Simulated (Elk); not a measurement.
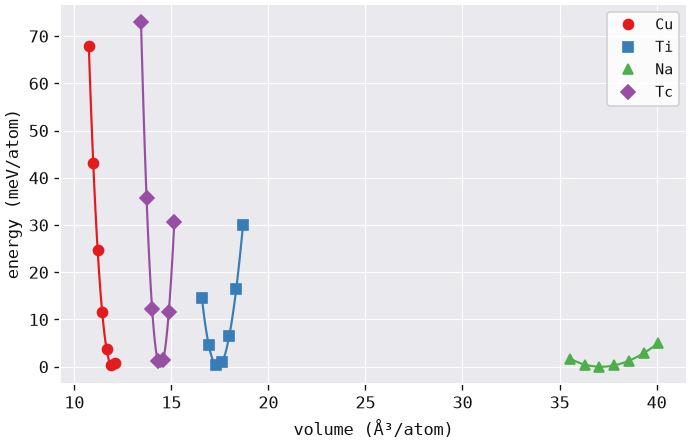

Caption: Energy against volume, with one curve for each element, for Cu, Na, Tc and Ti (all in space group P6_3/mmc (No. 194)).

Settings that differ: Cu: k mesh 12×12×7; Ti: k mesh 10×10×6; Na: k mesh 8×8×5; Tc: k mesh 11×11×6.

The fitted equilibrium volumes, smallest first, are Cu 11.978, Tc 14.435, Ti 17.399, Na 37.127 Å³/atom. The fitted bulk moduli, smallest first, are Na 7.7, Ti 111.4, Cu 138.6, Tc 299.2 GPa.

How it was computed, with Elk 11.2.3 (patched build): all-electron LAPW DFT, no spin polarisation; energies at scaled volumes of the given cell, shape and fractions fixed, counted from the fit's minimum, third-order Birch-Murnaghan fit. Level: PBE.

- occupations: Fermi–Dirac
- smearing width: 0.05 eV
- potentials: APW+lo converged

Keep in mind: the atomic fractions, and in a volume scan the shape, are frozen while scaling, which makes layered, chain and framework solids too stiff.

Run times: 4 timed runs behind this (PBE single point; inputs of 2 atoms) took 2.7 to 4.2 min of wall time each, on 4 threads of various AMD EPYC, Arm Neoverse and Intel Xeon processors. Launch command: `OMP_NUM_THREADS=4 elk`. The hosts were shared with other jobs, which can slow a run.
